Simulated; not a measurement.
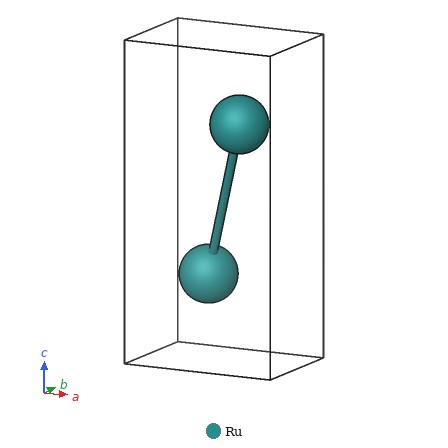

System: Ru, space group P6_3/mmc (No. 194). The picture shows the cell.

Starting cell:
```xyz
2
Lattice="2.6895 0.0000 0.0000 -1.3448 2.3292 0.0000 0.0000 0.0000 4.2519" Properties=species:S:1:pos:R:3 pbc="T T T"
Ru    0.0000    1.5528    1.0630
Ru    1.3448    0.7764    3.1889
```

Calculation: deformation of a crystal at fixed volume, lengths along the axis scaled against those across it, fractional coordinates fixed, by plane-wave density functional theory with PAW datasets, free energies less that of the undisturbed cell, pressure positive in compression; scalar-relativistic. Level: PBEsol, no spin polarisation.

- wave cutoff: 420 eV
- k mesh: 30×30×16
- occupations: Gaussian
- smearing width: 0.15 eV
- k shift: (0, 0, 0) (mesh steps)
- start: relaxed
- path: axial
- axis direction: (0, 0, 1) (Cartesian unit vector)

Describe the result: the energy change and pressure against relative axial ratio. The relative axial ratio takes the values 0.80, 0.85, 0.92, 0.96, 1.00, 1.05, 1.10, 1.20, 1.30.

The energy change is 541 meV/atom at relative axial ratio 0.80 and 851 meV/atom at 1.30; the lowest computed point is at relative axial ratio 1.00 (0 meV/atom). The pressure goes from 18.6 GPa at relative axial ratio 0.80 to 25.9 GPa at 1.30, not monotonically, with a low of 0.1 GPa at 1.00.

```tsv
axial ratio relative to the start	energy change (meV/atom)	pressure (GPa)
0.80	541	18.6
0.85	313	11.4
0.92	88	3.8
0.96	21	1.3
1.00	0	0.1
1.05	36	0.4
1.10	130	2.7
1.20	451	12.1
1.30	851	25.9
```

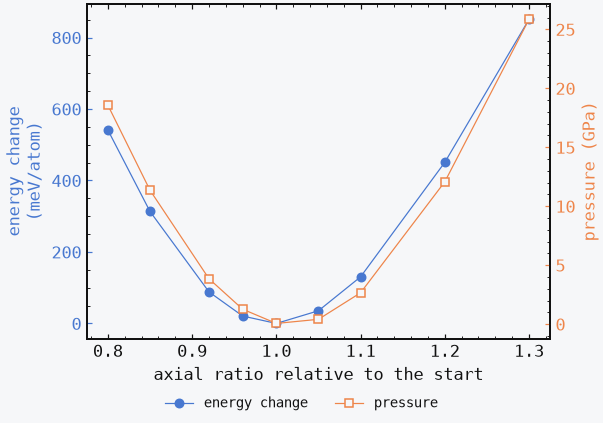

Caveats: the atomic fractions, and in a volume scan the shape, are frozen while scaling, which makes layered, chain and framework solids too stiff.

Run times: 9 of the runs behind this (PBEsol single point; inputs of 2 atoms) needed 20 to 29 s of wall time each (median 22 s), on one thread of Arm Neoverse V1. Launch command: `dft run input.yaml --threads 1 --pin off --max-ram 2560MiB --backend cpu --events-out ev --progress --plain --runs-dir out`. The hosts were shared, and the program was a development build.
